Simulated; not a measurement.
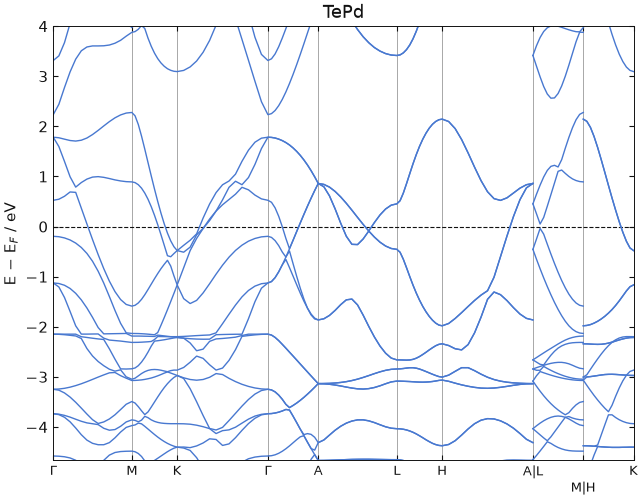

Band structure. Energies are counted from the Fermi level.

Structure: TePd, space group P6_3/mmc, 4 atoms in the cell.

DFT PBEsol, scalar-relativistic, plane waves, PAW, no spin polarisation, 12×12×8 k mesh, 420 eV cutoff.

> Is there a gap at the Fermi level?

A metal: 4 bands cross the Fermi level along this path.

> Which levels at L lie nearest to the Fermi level?

At L the nearest levels lie 0.45 eV below and 0.45 eV above the Fermi level.

Cost: the PBEsol single point behind this (4 atoms in its input) needed 86 s of wall time on one thread of Arm Neoverse V1, with a peak memory of 0.75 GiB. The host was shared, so the time is rough. The program was a development build.
